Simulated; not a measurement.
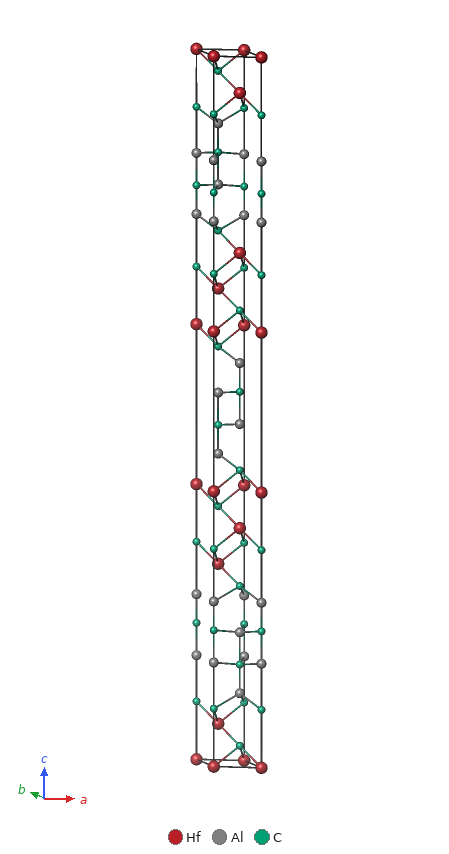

Drawn in the ball-and-stick manner and seen slightly off an axis. The outline marks the conventional unit cell.

The composition is Hf3Al4C6.

**Give the coordination environment of Al.**

Each Al has four C in a distorted tetrahedral arrangement. Some metal-metal contacts may not be counted.

**What do the bonds build: molecules, chains, layers or a framework?**

The bonds build a three-dimensional framework.

It goes back to a structure listed in the Materials Project. The cell was then strained or its atoms displaced on purpose. A calculation with the program used it as input.

At this level of theory the cell isn't at rest (stretched, at -16 GPa and forces up to 0.9 eV/Å), so its distances can differ from those at equilibrium, the more so the softer the solid.

Cost: the PBE single point behind this (13 atoms in its input) took 79 s on 2 threads of AMD EPYC 7R43 (Zen 3), with a peak memory of 1.6 GiB. The host was shared, and the program was a development build.
